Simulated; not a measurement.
Consider this structure.

```cif
data_structure
_symmetry_space_group_name_H-M 'P 1'
_symmetry_Int_Tables_number 1
_cell_length_a 4.4380
_cell_length_b 4.4380
_cell_length_c 4.4380
_cell_angle_alpha 90.000
_cell_angle_beta 90.000
_cell_angle_gamma 90.000
_cell_volume 87.41
loop_
_atom_site_label
_atom_site_type_symbol
_atom_site_fract_x
_atom_site_fract_y
_atom_site_fract_z
_atom_site_occupancy
Co1 Co 0.14000 0.14000 0.14000 1
Co2 Co 0.36000 0.86000 0.64000 1
Co3 Co 0.64000 0.36000 0.86000 1
Co4 Co 0.86000 0.64000 0.36000 1
Si1 Si 0.84300 0.84300 0.84300 1
Si2 Si 0.65700 0.15700 0.34300 1
Si3 Si 0.34300 0.65700 0.15700 1
Si4 Si 0.15700 0.34300 0.65700 1
```

**What does this file describe?**

It has the composition CoSi. The space group is P2_13 (No. 198); the lattice is primitive cubic. The cell comprises 4 formula units: 4 Co, 4 Si. Around each Co lie seven Si at 2.28 to 2.47 Å. Si is surrounded by seven Co at 2.28 to 2.47 Å. Some metal-metal contacts may not be counted. The bonds build a three-dimensional framework.

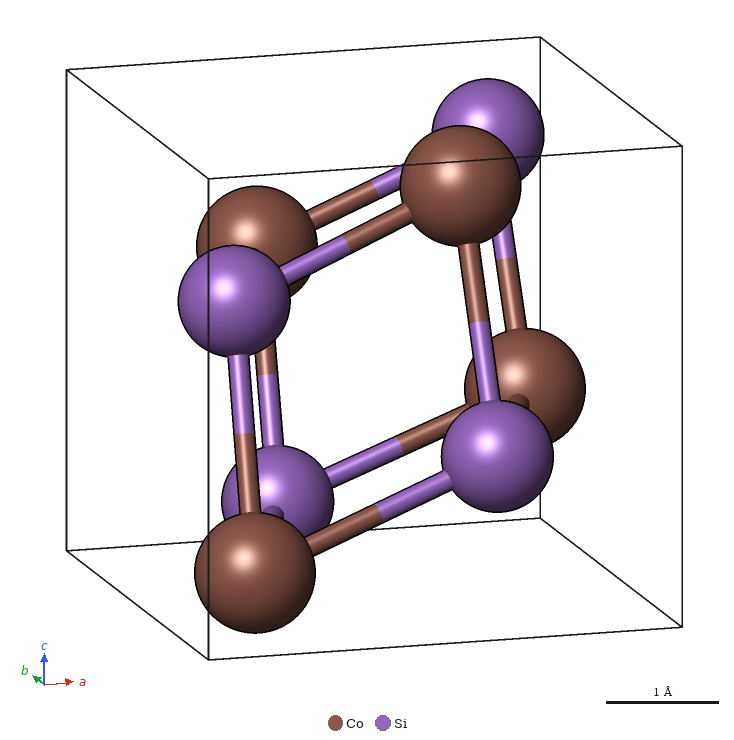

Drawn in the ball-and-stick manner and seen slightly off an axis. Lines trace the edges of the conventional unit cell.

The model was built from a structure as deposited in the Crystallography Open Database. Earlier steps of the study may have refined or changed the cell and positions. A calculation with the program used it as input.

At this level of theory the cell isn't at rest (stretched, at -8 GPa), so its distances can differ from those at equilibrium, the more so the softer the solid.

Cost: the r2SCAN single point behind this (8 atoms in its input) needed 3.1 min (wall time) on one thread of Intel Xeon Platinum 8259CL (Skylake/Cascade Lake), with a peak memory of 0.78 GiB. Command: `dft run input.yaml --threads 1 --pin off --max-ram 3072MiB --backend cpu --events-out ev --progress --plain --runs-dir out`. The host was shared, so the time is rough. The program was a development build.
